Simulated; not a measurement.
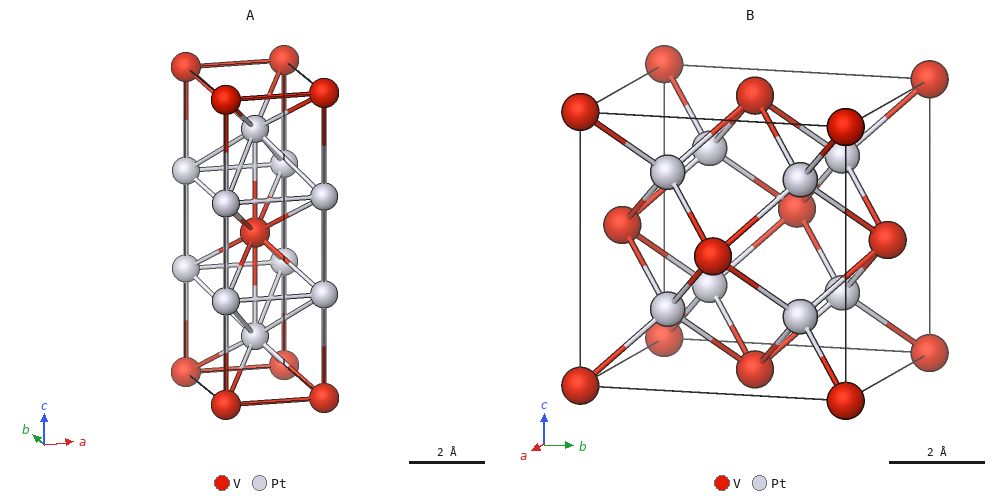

Two structures of VPt2, each relaxed to rest (conventional cells in solid outline, small ones repeated, not to one scale). Method: DFT PBE, scalar-relativistic, plane waves, PAW, without spin polarisation.

**Give the type and space group of each.**

A: 6 atoms a cell on a body-centred orthorhombic lattice, Immm. B: fluorite (CaF₂ type), Fm-3m.

**What is the energy order of the two?**

A is lower, by 334 meV/atom at this level of theory (energies at zero smearing). Volumes: A 14.7, B 16.9 Å³/atom.

One or both may be structure types tried for this composition rather than known phases.

Cost: of two timed runs behind this (PBE cell relaxation), the shorter took 15 s of wall time and the longer 2.5 min, on one thread of Intel Xeon 6975P-C (Granite Rapids), where recorded. Some shared hosts; development build.
